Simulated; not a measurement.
**Run report: VO, single-point calculation**

System: VO (2 atoms in the cell).
Method: DFT PBEsol, scalar-relativistic, plane waves, PAW, spin-polarised.

The structure derives from an entry of the Crystallography Open Database.

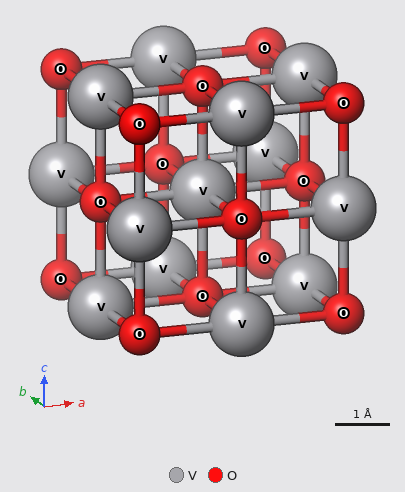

Figure 1. The structure (ball-and-stick view of the cell 4 times as large as that of the calculation, set on its symmetry axes, seen slightly off an axis). Near neighbours in the crystal (not all of them lie inside the picture): V has 6 O at 2.04 Å; O has 6 V at 2.04 Å.

Input:
```yaml
crystal:
  lattice:
    - [0.0, 2.0355, 2.0355]
    - [2.0355, 0.0, 2.0355]
    - [2.0355, 2.0355, 0.0]
  atoms:
    - { symbol: V, position: [0.5, 0.5, 0.5], spin: 2.0 }
    - { symbol: O, position: [0.0, 0.0, 0.0] }
basis:
  ecutwfc: 420
kpoints:
  mp_grid: { grid: [8, 8, 8] }
hamiltonian:
  xc: pbesol
scf:
  occupations: { method: gaussian, width: 0.1 }
  lower_state_search: "off"
output:
  forces: true
  stress: true
  eigenvalues: true
  populations: true
magnetization:
  spin_polarized: true
```

Machine: 4 threads of Arm Neoverse V2, 24 GiB of memory available, shared host.

Launched with:
```bash
dft run input.yaml --threads 4 --pin off --max-ram 11264MiB --backend cpu --events-out ev --progress --plain --runs-dir out
```

Output:
```
Engine: dft, aarch64-unknown-linux-gnu
Pseudopotentials: kind: paw
Pseudopotential: V, paw, valence charge 13, recommended cutoff 420 eV (normal), V.paw
Pseudopotential: O, paw, valence charge 6, recommended cutoff 420 eV (normal), O.paw
Functional definition: PBEsol
  exchange = pbesol_x
  correlation = pbesol_c
Crystal: 2 atoms, lattice volume = 16.867 Å³
Basis set: ecut = 420 eV, 331 PW (Γ), exchange–correlation on 40×40×40 points (8 copies of the dense FFT grid, shifted against one another)
Bands: 15, of which v1, the nominal top of the filled ones, is band 10 counted from 1 (9 counted from 0)
Symmetry: 48 space group operations
Space group: Fm-3m (ITA 225), of the structure as read, at distance tolerance 2.6e-5 Å
Magnetic group: BNS 225.116 (UNI 1618), of the structure as read, at distance tolerance 2.6e-5 Å
k-points: 29 of 512
Non-local potential: V, projectors of the file, l = 0: 3, l = 1: 2, l = 2: 3, l = 3: 1
Non-local potential: O, projectors of the file, l = 0: 2, l = 1: 2, l = 2: 1
PAW form: soft (Blöchl's): semilocal exchange-correlation on the pseudo side does not see the compensation charge
PAW frozen core: V, regenerated for the run's functional, and the local potential with it (the file was generated under x = pbe(κ = 0.804, μ = 0.2195149727645171), c = pbe(β = 0.06672455060314922))
PAW frozen core: O, regenerated for the run's functional, and the local potential with it (the file was generated under x = pbe(κ = 0.804, μ = 0.2195149727645171), c = pbe(β = 0.06672455060314922))
PAW one-centre angular grid: V, 590 points (default); XC on 64 Gauss nodes
PAW one-centre angular grid: O, 110 points (default); XC on 64 Gauss nodes
Initial density: superposition of atomic densities (chi_scale 0.1, normalization cell, long waves kept (reshape's long-wave potential 0.00 eV rms))
Starting moments: Σ|m| = 2 μB on 1 of 2 sites
Initial wavefunctions: pseudopotential atomic-orbital guess
Functional: x = pbesol(κ = 0.804, μ = 0.12345679012345678), c = pbesol(β = 0.046)
SCF iter   1: F=—  HF=-3447.019959 eV  |F-HF|=—  |Δ(HF+E_count)|=         —  Δρ=9.97e-2 (↑6.91e-2 ↓9.97e-2)  dr2=3.51e0  dr2_m=2.04e-1  M=1.583 μB ∫|m|=1.613 μB  β_m=0.30  ethr=3.10e-3  ⟨swp⟩=4.3  Hψ=3928  notcnv=0
preconditioner: auto → none  [metal: Δε(μ)=0.048 eV  Ē_g=12.583 eV  σ=0.100 eV  W_gap=0.25  n_scr=8 (ndim 8)  ℏωp=30.0 eV  f_vac=0.000  D(μ)=1.51/eV (n_scr^D=14)  sad-step TF]
SCF iter   2: F=—  HF=-3446.506319 eV  |F-HF|=—  |Δ(HF+E_count)|=   5.14e-1  Δρ=5.34e-2 (↑3.50e-2 ↓5.34e-2)  dr2=3.66e-1  dr2_m=1.93e-1  M=1.513 μB ∫|m|=1.513 μB  β_m=0.30  ethr=3.10e-3  ⟨swp⟩=2.5  Hψ=1891  notcnv=0  defer=35
SCF iter   3: F=—  HF=-3446.503811 eV  |F-HF|=—  |Δ(HF+E_count)|=   2.51e-3  Δρ=3.59e-2 (↑3.59e-2 ↓3.53e-2)  dr2=3.23e-2  dr2_m=1.71e-1  M=1.418 μB ∫|m|=1.418 μB  β_m=0.30  ethr=1.93e-3  ⟨swp⟩=2.0  Hψ=1444  notcnv=0  defer=37
SCF iter   4: F=—  HF=-3446.540912 eV  |F-HF|=—  |Δ(HF+E_count)|=   3.71e-2  Δρ=2.93e-2 (↑2.93e-2 ↓2.48e-2)  dr2=2.74e-3  dr2_m=1.11e-1  M=1.378 μB ∫|m|=1.378 μB  β_m=0.30  ethr=1.70e-4  ⟨swp⟩=2.7  Hψ=1448  notcnv=0  defer=38
SCF iter   5: F=—  HF=-3446.560489 eV  |F-HF|=—  |Δ(HF+E_count)|=   1.96e-2  Δρ=2.08e-2 (↑2.08e-2 ↓2.04e-2)  dr2=1.78e-4  dr2_m=6.53e-2  M=1.356 μB ∫|m|=1.356 μB  β_m=0.30  ethr=1.44e-5  ⟨swp⟩=2.0  Hψ=1591  notcnv=0  defer=38
SCF iter   6: F=—  HF=-3446.570372 eV  |F-HF|=—  |Δ(HF+E_count)|=   9.88e-3  Δρ=1.70e-2 (↑1.70e-2 ↓1.64e-2)  dr2=1.22e-4  dr2_m=4.30e-2  M=1.328 μB ∫|m|=1.328 μB  β_m=0.30  ethr=9.36e-7  ⟨swp⟩=2.0  Hψ=1408  notcnv=0  defer=38
SCF iter   7: F=—  HF=-3446.576391 eV  |F-HF|=—  |Δ(HF+E_count)|=   6.02e-3  Δρ=1.40e-2 (↑1.38e-2 ↓1.40e-2)  dr2=6.46e-6  dr2_m=2.98e-2  M=1.298 μB ∫|m|=1.298 μB  β_m=0.30  ethr=6.42e-7  ⟨swp⟩=2.0  Hψ=1413  notcnv=0  defer=38
SCF iter   8: F=—  HF=-3446.580464 eV  |F-HF|=—  |Δ(HF+E_count)|=   4.07e-3  Δρ=1.24e-2 (↑1.24e-2 ↓1.20e-2)  dr2=2.09e-5  dr2_m=2.30e-2  M=1.265 μB ∫|m|=1.265 μB  β_m=0.30  ethr=3.40e-8  ⟨swp⟩=2.4  Hψ=1453  notcnv=0  defer=38
Mixer restart at iter 8: flushing history
spin-set hold released at iteration 8 (site moments contracting): the magnetisation degrees of freedom join the quasi-Newton model from the next iteration; the mixer history was flushed
SCF iter   9: F=—  HF=-3446.583510 eV  |F-HF|=—  |Δ(HF+E_count)|=   3.05e-3  Δρ=1.12e-2 (↑1.12e-2 ↓1.08e-2)  dr2=4.15e-5  dr2_m=1.88e-2  M=1.231 μB ∫|m|=1.231 μB  β_m=0.25  ethr=3.40e-8  ⟨swp⟩=2.3  Hψ=1457  notcnv=0  defer=38
SCF iter  10: F=—  HF=-3446.592452 eV  |F-HF|=—  |Δ(HF+E_count)|=   8.94e-3  Δρ=9.09e-3 (↑9.09e-3 ↓9.01e-3)  dr2=1.38e-5  dr2_m=1.27e-2  M=1.086 μB ∫|m|=1.086 μB  β_m=0.40  ethr=3.40e-8  ⟨swp⟩=3.2  Hψ=1747  notcnv=0  defer=38
SCF iter  11: F=—  HF=-3446.604962 eV  |F-HF|=—  |Δ(HF+E_count)|=   1.25e-2  Δρ=7.16e-3 (↑7.16e-3 ↓5.11e-3)  dr2=1.15e-3  dr2_m=5.69e-3  M=0.833 μB ∫|m|=0.833 μB  β_m=0.91  ethr=3.40e-8  ⟨swp⟩=3.5  Hψ=1911  notcnv=0  defer=37
SCF iter  12: F=—  HF=-3446.627429 eV  |F-HF|=—  |Δ(HF+E_count)|=   2.25e-2  Δρ=1.09e-2 (↑8.05e-3 ↓1.09e-2)  dr2=3.79e-3  dr2_m=1.32e-2  M=0.454 μB ∫|m|=0.454 μB  β_m=0.96  ethr=3.40e-8  ⟨swp⟩=3.3  Hψ=2484  notcnv=0  defer=37  recentre
SCF iter  13: F=—  HF=-3446.598908 eV  |F-HF|=—  |Δ(HF+E_count)|=   2.85e-2  Δρ=8.11e-3 (↑6.12e-3 ↓8.11e-3)  dr2=2.10e-3  dr2_m=7.41e-3  M=0.991 μB ∫|m|=0.991 μB  β_m=0.79  ethr=3.40e-8  ⟨swp⟩=3.6  Hψ=2258  notcnv=0  defer=36
SCF iter  14: F=—  HF=-3446.584278 eV  |F-HF|=—  |Δ(HF+E_count)|=   1.46e-2  Δρ=8.04e-3 (↑8.04e-3 ↓7.98e-3)  dr2=1.90e-3  dr2_m=9.33e-3  M=1.253 μB ∫|m|=1.253 μB  β_m=0.50  ethr=3.40e-8  ⟨swp⟩=3.6  Hψ=2355  notcnv=0  defer=36
SCF iter  15: F=—  HF=-3446.560405 eV  |F-HF|=—  |Δ(HF+E_count)|=   2.39e-2  Δρ=1.79e-2 (↑1.79e-2 ↓1.69e-2)  dr2=3.72e-4  dr2_m=4.66e-2  M=1.425 μB ∫|m|=1.425 μB  β_m=0.20  ethr=3.40e-8  ⟨swp⟩=3.7  Hψ=2108  notcnv=0  defer=36  recentre
SCF iter  16: F=—  HF=-3446.593565 eV  |F-HF|=—  |Δ(HF+E_count)|=   3.32e-2  Δρ=8.63e-3 (↑8.63e-3 ↓8.04e-3)  dr2=1.15e-4  dr2_m=1.07e-2  M=1.068 μB ∫|m|=1.068 μB  β_m=0.39  ethr=3.40e-8  ⟨swp⟩=3.5  Hψ=2184  notcnv=0  defer=36
SCF iter  17: F=—  HF=-3446.583728 eV  |F-HF|=—  |Δ(HF+E_count)|=   9.84e-3  Δρ=8.36e-3 (↑8.04e-3 ↓8.36e-3)  dr2=5.86e-5  dr2_m=1.04e-2  M=1.258 μB ∫|m|=1.258 μB  β_m=0.55  ethr=3.40e-8  ⟨swp⟩=2.7  Hψ=1831  notcnv=0  defer=36
SCF iter  18: F=—  HF=-3446.584110 eV  |F-HF|=—  |Δ(HF+E_count)|=   3.82e-4  Δρ=8.56e-3 (↑7.97e-3 ↓8.56e-3)  dr2=1.01e-4  dr2_m=1.05e-2  M=1.252 μB ∫|m|=1.252 μB  β_m=0.07  ethr=3.40e-8  ⟨swp⟩=2.1  Hψ=1434  notcnv=0  defer=36
SCF iter  19: F=—  HF=-3446.589896 eV  |F-HF|=—  |Δ(HF+E_count)|=   5.79e-3  Δρ=8.38e-3 (↑8.29e-3 ↓8.38e-3)  dr2=5.92e-5  dr2_m=1.07e-2  M=1.137 μB ∫|m|=1.137 μB  β_m=0.19  ethr=3.40e-8  ⟨swp⟩=2.9  Hψ=1522  notcnv=0  defer=36
SCF iter  20: F=—  HF=-3446.600330 eV  |F-HF|=—  |Δ(HF+E_count)|=   1.04e-2  Δρ=7.07e-3 (↑6.96e-3 ↓7.07e-3)  dr2=6.96e-5  dr2_m=7.56e-3  M=0.954 μB ∫|m|=0.954 μB  β_m=0.82  ethr=3.40e-8  ⟨swp⟩=3.4  Hψ=1742  notcnv=0  defer=36
SCF iter  21: F=—  HF=-3446.607536 eV  |F-HF|=—  |Δ(HF+E_count)|=   7.21e-3  Δρ=8.08e-3 (↑8.08e-3 ↓8.02e-3)  dr2=9.26e-6  dr2_m=1.00e-2  M=0.790 μB ∫|m|=0.790 μB  β_m=0.19  ethr=3.40e-8  ⟨swp⟩=3.2  Hψ=1676  notcnv=0  defer=36
SCF iter  22: F=—  HF=-3446.621845 eV  |F-HF|=—  |Δ(HF+E_count)|=   1.43e-2  Δρ=1.14e-2 (↑1.14e-2 ↓1.13e-2)  dr2=4.81e-5  dr2_m=2.00e-2  M=0.515 μB ∫|m|=0.515 μB  β_m=0.11  ethr=3.40e-8  ⟨swp⟩=3.8  Hψ=1967  notcnv=0  defer=36
SCF iter  23: F=—  HF=-3446.639193 eV  |F-HF|=—  |Δ(HF+E_count)|=   1.73e-2  Δρ=8.92e-3 (↑7.25e-3 ↓8.92e-3)  dr2=6.14e-4  dr2_m=9.82e-3  M=0.280 μB ∫|m|=0.280 μB  β_m=0.13  ethr=3.40e-8  ⟨swp⟩=3.3  Hψ=2030  notcnv=0  defer=36
SCF iter  24: F=—  HF=-3446.642989 eV  |F-HF|=—  |Δ(HF+E_count)|=   3.80e-3  Δρ=1.14e-2 (↑1.14e-2 ↓3.97e-3)  dr2=1.29e-2  dr2_m=7.63e-3  M=-0.291 μB ∫|m|=0.292 μB  β_m=0.34  ethr=3.40e-8  ⟨swp⟩=4.1  Hψ=2521  notcnv=0  defer=45
SCF iter  25: F=—  HF=-3446.645341 eV  |F-HF|=—  |Δ(HF+E_count)|=   2.35e-3  Δρ=5.42e-3 (↑5.09e-3 ↓5.42e-3)  dr2=5.34e-4  dr2_m=4.06e-3  M=0.183 μB ∫|m|=0.184 μB  β_m=0.61  ethr=3.40e-8  ⟨swp⟩=3.3  Hψ=2570  notcnv=0  defer=40
SCF iter  26: F=—  HF=-3446.647715 eV  |F-HF|=—  |Δ(HF+E_count)|=   2.37e-3  Δρ=2.31e-3 (↑2.08e-3 ↓2.31e-3)  dr2=1.08e-4  dr2_m=6.98e-4  M=0.138 μB ∫|m|=0.138 μB  β_m=0.78  ethr=3.40e-8  ⟨swp⟩=2.9  Hψ=1602  notcnv=0  defer=40
SCF iter  27: F=—  HF=-3446.647821 eV  |F-HF|=—  |Δ(HF+E_count)|=   1.06e-4  Δρ=2.20e-3 (↑2.20e-3 ↓1.90e-3)  dr2=6.93e-5  dr2_m=6.29e-4  M=0.135 μB ∫|m|=0.136 μB  β_m=0.80  ethr=3.40e-8  ⟨swp⟩=2.0  Hψ=1420  notcnv=0  defer=40
SCF iter  28: F=—  HF=-3446.648440 eV  |F-HF|=—  |Δ(HF+E_count)|=   6.19e-4  Δρ=3.22e-4 (↑2.22e-4 ↓3.22e-4)  dr2=2.73e-6  dr2_m=1.06e-5  M=0.069 μB ∫|m|=0.070 μB  β_m=0.76  ethr=3.40e-8  ⟨swp⟩=3.0  Hψ=1523  notcnv=0  defer=40
SCF iter  29: F=—  HF=-3446.648491 eV  |F-HF|=—  |Δ(HF+E_count)|=   5.11e-5  Δρ=2.97e-4 (↑6.44e-5 ↓2.97e-4)  dr2=9.01e-6  dr2_m=4.79e-6  M=0.051 μB ∫|m|=0.051 μB  β_m=0.88  ethr=1.43e-8  ⟨swp⟩=2.4  Hψ=1416  notcnv=0  defer=40
SCF iter  30: F=—  HF=-3446.648498 eV  |F-HF|=—  |Δ(HF+E_count)|=   7.10e-6  Δρ=1.60e-4 (↑5.11e-5 ↓1.60e-4)  dr2=2.76e-6  dr2_m=1.46e-6  M=0.038 μB ∫|m|=0.038 μB  β_m=0.94  ethr=1.43e-8  ⟨swp⟩=2.4  Hψ=1292  notcnv=0  defer=40
SCF iter  31: F=—  HF=-3446.648502 eV  |F-HF|=—  |Δ(HF+E_count)|=   3.99e-6  Δρ=5.15e-5 (↑2.75e-5 ↓5.15e-5)  dr2=6.28e-7  dr2_m=9.88e-8  M=0.023 μB ∫|m|=0.023 μB  β_m=0.76  ethr=1.43e-8  ⟨swp⟩=2.4  Hψ=1351  notcnv=0  defer=40
iter 32 did not close the SCF: its close was put off for a magnetic moment that had not settled (scf_convergence_deferred on its scf_iter line)
SCF iter  32: F=-3446.648502 eV  HF=-3446.648502 eV  |F-HF|=2.08e-8  |Δ(HF+E_count)|=   9.77e-8  Δρ=2.16e-5 (↑2.16e-5 ↓2.07e-5)  dr2=3.92e-9  dr2_m=6.71e-8  M=0.023 μB ∫|m|=0.023 μB  β_m=0.88  ethr=5.26e-10  ⟨swp⟩=4.1  Hψ=3273  notcnv=0
iter 33 did not close the SCF: its close was put off for a magnetic moment that had not settled (scf_convergence_deferred on its scf_iter line)
SCF iter  33: F=-3446.648502 eV  HF=-3446.648502 eV  |F-HF|=1.75e-8  |Δ(HF+E_count)|=   1.99e-7  Δρ=2.01e-5 (↑1.91e-5 ↓2.01e-5)  dr2=2.53e-10  dr2_m=5.92e-8  M=0.021 μB ∫|m|=0.021 μB  β_m=0.94  ethr=2.06e-11  ⟨swp⟩=1.1  Hψ=2581  notcnv=0
iter 34 did not close the SCF: its close was put off for a magnetic moment that had not settled (scf_convergence_deferred on its scf_iter line)
SCF iter  34: F=-3446.648503 eV  HF=-3446.648503 eV  |F-HF|=1.01e-8  |Δ(HF+E_count)|=   4.12e-7  Δρ=1.54e-5 (↑1.53e-5 ↓1.54e-5)  dr2=1.86e-10  dr2_m=3.62e-8  M=0.018 μB ∫|m|=0.018 μB  β_m=0.97  ethr=1.33e-12  ⟨swp⟩=1.5  Hψ=3456  notcnv=0
iter 35 did not close the SCF: its close was put off for a magnetic moment that had not settled (scf_convergence_deferred on its scf_iter line)
SCF iter  35: F=-3446.648503 eV  HF=-3446.648503 eV  |F-HF|=5.44e-9  |Δ(HF+E_count)|=   3.16e-7  Δρ=1.15e-5 (↑1.12e-5 ↓1.15e-5)  dr2=1.16e-10  dr2_m=1.97e-8  M=0.014 μB ∫|m|=0.014 μB  β_m=0.36  ethr=1.00e-12  ⟨swp⟩=1.5  Hψ=3472  notcnv=0
iter 36 did not close the SCF: its close was put off for a magnetic moment that had not settled (scf_convergence_deferred on its scf_iter line)
SCF iter  36: F=-3446.648503 eV  HF=-3446.648503 eV  |F-HF|=2.79e-9  |Δ(HF+E_count)|=   2.26e-7  Δρ=8.71e-6 (↑8.44e-6 ↓8.71e-6)  dr2=4.17e-10  dr2_m=1.11e-8  M=0.010 μB ∫|m|=0.010 μB  β_m=0.73  ethr=1.00e-12  ⟨swp⟩=1.5  Hψ=3488  notcnv=0
iter 37 did not close the SCF: its close was put off for a magnetic moment that had not settled (scf_convergence_deferred on its scf_iter line)
SCF iter  37: F=-3446.648503 eV  HF=-3446.648503 eV  |F-HF|=1.56e-10  |Δ(HF+E_count)|=   2.10e-7  Δρ=3.90e-6 (↑3.90e-6 ↓3.42e-6)  dr2=5.31e-10  dr2_m=1.89e-9  M=0.004 μB ∫|m|=0.004 μB  β_m=1.00  ethr=1.00e-12  ⟨swp⟩=1.5  Hψ=3579  notcnv=0
iter 38 did not close the SCF: its close was put off for a magnetic moment that had not settled (scf_convergence_deferred on its scf_iter line)
SCF iter  38: F=-3446.648503 eV  HF=-3446.648503 eV  |F-HF|=3.91e-11  |Δ(HF+E_count)|=   3.68e-8  Δρ=7.35e-7 (↑4.02e-7 ↓7.35e-7)  dr2=7.41e-11  dr2_m=2.70e-11  M=-0.001 μB ∫|m|=0.001 μB  β_m=1.00  ethr=1.00e-12  ⟨swp⟩=1.5  Hψ=3552  notcnv=0
SCF iter  39: F=-3446.648503 eV  HF=-3446.648503 eV  |F-HF|=2.05e-11  |Δ(HF+E_count)|=  3.14e-10  Δρ=4.40e-7 (↑4.40e-7 ↓1.85e-7)  dr2=2.69e-11  dr2_m=9.43e-12  M=-0.000 μB ∫|m|=0.000 μB  ethr=1.00e-12  ⟨swp⟩=1.0  Hψ=2572  notcnv=0
SCF 1 converged in 39 iterations: F = -3446.648503 eV  dr2 = 2.69e-11
  greatest PAW one-centre occupation: 1.000 electrons in one spin orbital (limit 2), on the V atom at site 0 (counted from 0), in its partial waves of l = 0
```

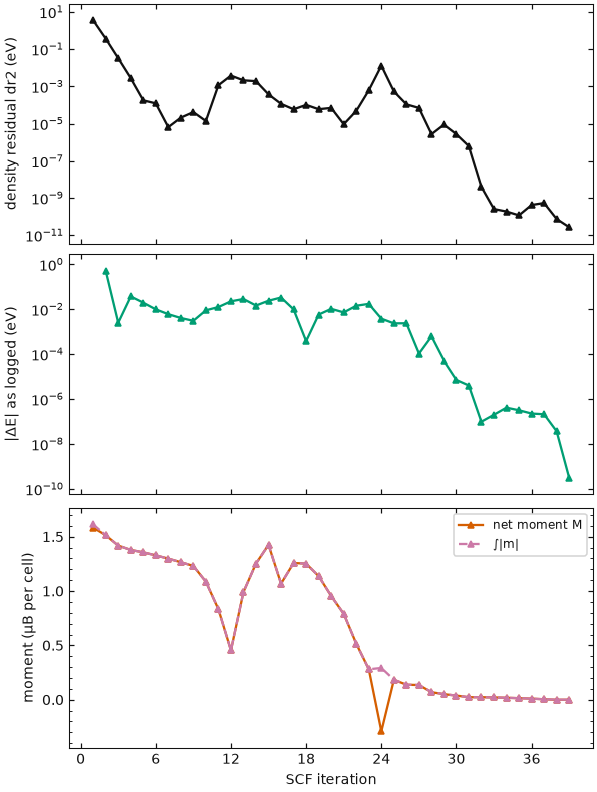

Figure 2. Convergence of the self-consistent field: density residual dr2, size of the energy change and magnetic moment against the SCF iteration. The residual falls unevenly and jumps up by a factor of two or more 8 times on the way down. The net moment goes from 1.6 to 0.0 μB per cell, and ∫|m| falls to zero.

```
SCF converged after 39 iterations
Magnetization: -0.0004 μB (9.4998 up, 9.5002 down)
Absolute magnetization: 0.0004 μB (∫|ρ↑−ρ↓|, with the PAW one-centre terms)
Spin contamination: 0.0000 ħ² per cell (⟨S²⟩ above its minimum at these occupations)
Per-site moments (μB) at R_I (Å): [(-0.000301175682844652, 0.83964375), (-7.036206910555837e-6, 0.83964375)]
Free energy (F): -3446.648503 eV
Harris-Foulkes:  -3446.648503 eV  (|F-HF|=2.05e-11)
Internal energy: -3446.636903 eV  (E = F + TS)
E sigma→0 (E₀):  -3446.642703 eV
Entropy (-TS):   -0.011600 eV (-5.800 meV/atom)
Fermi energy:    19.896020 eV
--- Per-component energies (eV) ---
  E_band       = -86.430121
  E_kinetic    = 517.432127
  E_local      = -1013.547602  (includes V_loc(G=0)·N_el)
  E_nonlocal   = 7.461967
  E_hartree    = 449.305335
  E_xc         = -203.344141
  E_vxc        = -259.836391  (∫ρ·V_xc dr)
  E_paw        = -1241.212213  (= ΣΔE_a)
  E_vpaw       = -236.553445  (= ΣTr[D̂ρ^β])
  E_aug_tail   = 0.002741  (compensation charges beyond the density's cutoff)
  E_ewald      = -1962.920083
  E_core_change = 0.184967  (= ΣΔE_core)
  E_smearing   = -0.011600  (= −TS)
  E_closure    = 0.000000  (closes the sum)
  Σ components = -3446.648503   (vs F -3446.648503, Δ=0.00e0)
--- Forces (eV/Å), atoms counted from 1 ---
  atom   1  V      0.00000000    -0.00000000     0.00000000
  atom   2  O     -0.00000000     0.00000000    -0.00000000
  max |Σ_I F_I| component: 8.24e-29 eV/Å
--- Stress (GPa, compression-positive) ---
       12.038938       0.000000       0.000000
        0.000000      12.038938      -0.000000
       -0.000000      -0.000000      12.038938
  P = ⅓ Tr σ = 12.0389 GPa (120.389 kbar)
--- Band table (eV; the first three rows and the last of 58) ---
  k-point 0 ↑: bands = ["-45.2963", "-19.0559", "-19.0559", "-19.0559", "-3.4327", "13.8868", "13.8868", "13.8868", "17.9977", "17.9977", "17.9977", "19.2117", "19.2117", "21.4170", "33.1578"]
  k-point 1 ↑: bands = ["-45.2826", "-19.1554", "-19.0636", "-19.0636", "-3.1921", "12.8891", "13.3233", "13.3233", "18.2412", "18.3139", "18.3139", "19.9320", "19.9320", "22.2589", "33.1543"]
  k-point 2 ↑: bands = ["-45.2494", "-19.3891", "-19.0822", "-19.0822", "-2.5869", "11.0311", "12.3239", "12.3239", "18.8018", "19.0594", "19.0594", "21.4160", "21.4160", "23.8327", "32.2150"]
  k-point 28 ↓: bands = ["-45.1720", "-19.4135", "-19.4135", "-19.2834", "-2.0912", "11.2654", "11.2654", "11.2805", "19.0025", "19.0025", "21.0549", "21.0676", "22.1522", "30.4392", "30.4392"]
--- Löwdin populations: 2 sites ---
  site symbol       q [e]    m [muB]
     0      V     12.2366    -0.0004
     1      O      6.6658    -0.0000
  spilling = 0.005136 (of n_electrons = 19.000000)
```

File populations.tsv:
```
# site	symbol	l	j	q_up	q_dn
# orbitals = lowdin
# n_electrons = 19.000000
# spilling = 0.005136
0	V	0_3S	-	0.992279	0.992279
0	V	0_4S	-	0.177502	0.177505
0	V	1_3P	-	2.993734	2.993734
0	V	2_3D	-	1.954597	1.954970
1	O	0_2S	-	0.848150	0.848151
1	O	1_2P	-	2.484752	2.484755
```

Results in brief:

- outcome: converged
- space group (tolerance 0.01 Å): Fm-3m (225)
- electrons treated: 19
- free energy: −3446.6485 eV
- Fermi energy: 19.896 eV
- gap on the k-point mesh: none (metallic)
- net moment of the cell: 0.00 μB
- integrated absolute moment: 0.00 μB
- pressure: 12.04 GPa
- largest force (length of the vector): under 0.001 eV/Å
- wall time: 1.3 s (CPU time 4 s)
- peak memory: 0.27 GiB

Notes:

The cell is under a pressure of 12.0 GPa at this level, so it is not at its equilibrium volume.
